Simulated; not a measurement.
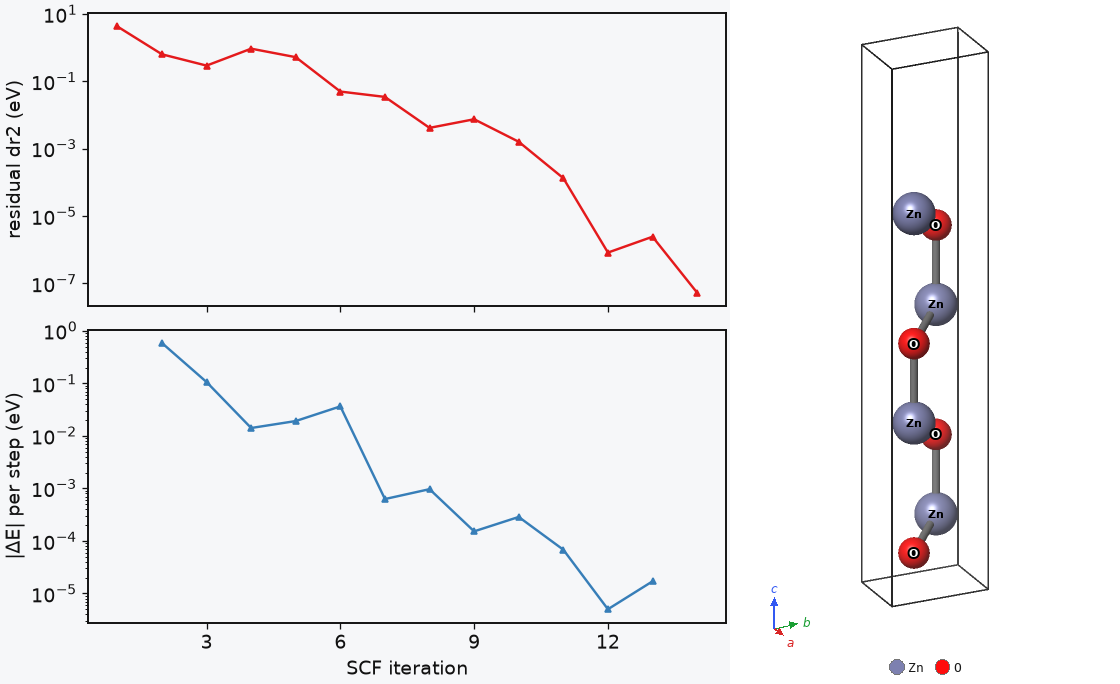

Beside the plot: the structure in its conventional cell.

The plot shows the SCF iterations of a calculation: density residual dr2, step-to-step change of the Harris–Foulkes energy. Energy differences below 3 × 10⁻⁶ eV aren't drawn. The starting density is a sum of atomic densities corrected by a trained network.

ZnO (P3m1, 8 atoms in the cell); the program, DFT PBE, scalar-relativistic, plane waves, PAW; cutoff 420 eV, 9×9×3 k-mesh, Gaussian smearing of 0.05 eV.

How did this run end?

Converged, in 14 iterations. The residual falls unevenly and jumps up by a factor of two or more twice on the way down.

The PBE single point behind this (8 atoms in its input) took 11 s (wall time) on 2 threads of Arm Neoverse V2, with a peak memory of 0.42 GiB. The host was shared, and the program was a development build.
